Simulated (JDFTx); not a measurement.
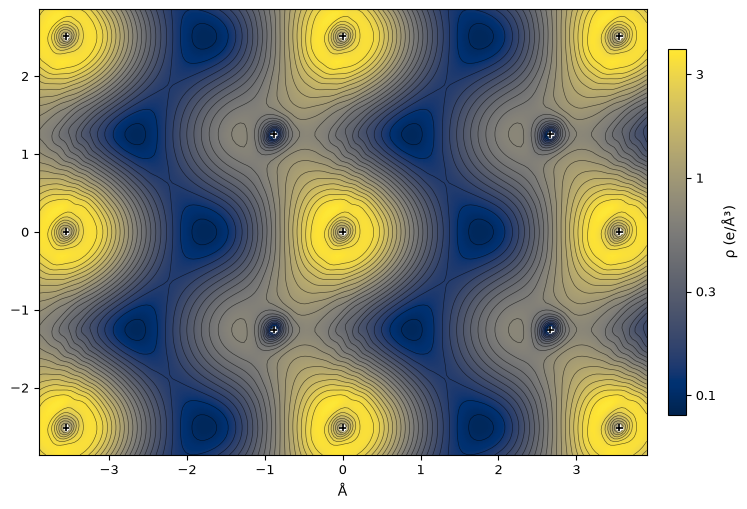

The valence pseudo-density on a plane through atoms (crosses mark nuclei in the plane).

Theory: Kohn-Sham DFT of a periodic cell, PBE, PseudoDojo-SR-PBE-0.5-standard in JDFTx 1.7.0 (patched build).

Candidates:
A. BN, a = 3.55 Å, b = 3.55 Å, c = 3.55 Å, α = 90.00°, β = 90.00°, γ = 90.00°. Space group F-43m; a cell that goes back to a database of computed crystals (as listed there, or changed since), not necessarily the ambient phase; computed pressure about 25 GPa in this cell.
B. MgO, a = 4.25 Å, b = 4.25 Å, c = 4.25 Å, α = 90.00°, β = 90.00°, γ = 90.00°. Space group Fm-3m; a cell that goes back to a database of computed crystals (as listed there, or changed since), not necessarily the ambient phase.

Which system is this?

Candidate A: BN on the (110) plane of the conventional cell, which holds N and B. B–N (1.54 Å): ρ at the midpoint is about 1.5 e/Å³.

Of two timed runs behind this (PBE equation of state; inputs of 2 atoms), the shorter needed 23 s of wall time and the longer 38 s, on one thread of Arm Neoverse V1 or Arm Neoverse V2. Launch command of the longer: `jdftx -c 1 -i MgO.in -o MgO.out`. The hosts were shared with other jobs.
